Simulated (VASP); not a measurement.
```yaml
crystal:
  lattice:
    - [4.68575, 0.00000, 0.00000]
    - [0.00000, 4.68575, 0.00000]
    - [0.00000, 0.00000, 4.68575]
  atoms:
    - { symbol: Sc, position: [0.00000, 0.00000, 0.00000] }
    - { symbol: Sc, position: [0.50000, 0.50000, 0.00000] }
    - { symbol: Sc, position: [0.50000, 0.00000, 0.50000] }
    - { symbol: Sc, position: [0.00000, 0.50000, 0.50000] }
    - { symbol: C, position: [0.50000, 0.00000, 0.00000] }
    - { symbol: C, position: [0.00000, 0.50000, 0.00000] }
    - { symbol: C, position: [0.00000, 0.00000, 0.50000] }
    - { symbol: C, position: [0.50000, 0.50000, 0.50000] }
```

Space group Fm-3m; a cell that goes back to a database of computed crystals (as listed there, or changed since), not necessarily the ambient phase.

These are results of Kohn-Sham DFT of a periodic cell, PBE, VASP PAW PBE potentials, gw, light (VASP 6.6.1), not measurements.

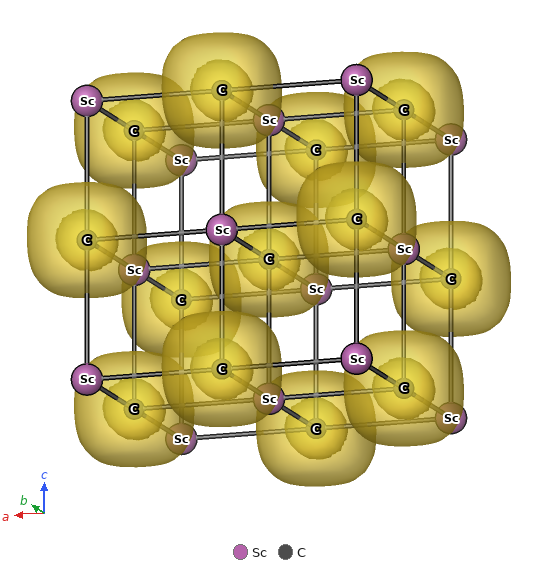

ScC. Isosurface of the electron localisation function at 0.7 (yellow), seen at an oblique angle. Core shells and regions of very low density are left out. Sticks mark near contacts.

In a PAW calculation such maps are meaningful between the atoms, not at the nuclei.

Where are the electrons localised?

The ELF exceeds this value in four regions wrapped around C (the valence shell of each), counted in one cell of 8 atoms. Any copies at cell faces, edges or corners count once. Profiles from the grid: Sc–C (2.34 Å): the ELF peaks at about 0.80 in the valence shell of C, 0.7 Å from its nucleus, and is about 0.25 at the midpoint.

Time and hardware: the PBE single point behind this (2 atoms in its input) took 14 s of wall time on one MPI rank of Intel Xeon Platinum 8259CL (Skylake/Cascade Lake). Command: `mpirun -np 1 vasp_std > vasp.out`. The host was shared, so the time is rough.
